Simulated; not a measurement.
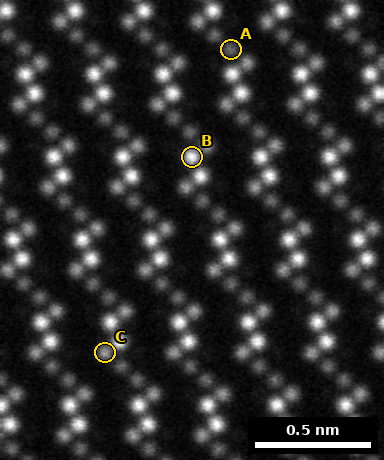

Dark-field STEM-like image of TbAsRuO (P4/nmm, No. 129) along [211]. Simulation: incoherent imaging, intensity Z^1.7 per atom, probe width 0.50 Å, thin sample. The probe carries 15 % of its weight in a tail 2.5 times as wide. The display is stretched by a gamma of 0.8; percentages refer to the linear signal. Shot noise and a slight drift were added. Structure: the input geometry of an electronic-structure calculation (not necessarily at equilibrium).

```
CELL_PARAMETERS angstrom
4.02540 0.00000 0.00000
0.00000 4.02540 0.00000
0.00000 0.00000 8.07102
ATOMIC_POSITIONS crystal
Tb 0.50000 0.00000 0.13338
Tb 0.00000 0.50000 0.86662
Ru 0.00000 0.00000 0.50000
Ru 0.50000 0.50000 0.50000
As 0.50000 0.00000 0.66640
As 0.00000 0.50000 0.33360
O 0.00000 0.00000 0.00000
O 0.50000 0.50000 0.00000
```

### Name the elements in each circled column.

A: As (1 As per 12.09 Å along the beam; about 30 % of the brightest peak). B: Tb (1 Tb per 12.09 Å along the beam; the brightest kind). C: Ru (1 Ru per 12.09 Å along the beam; about 50 % of the brightest peak). Brightness is counted from the darkest point of the image.

Timing: the run behind this (8 atoms in its input) took 47 s on 2 threads (processor not recorded). The program was a development build.
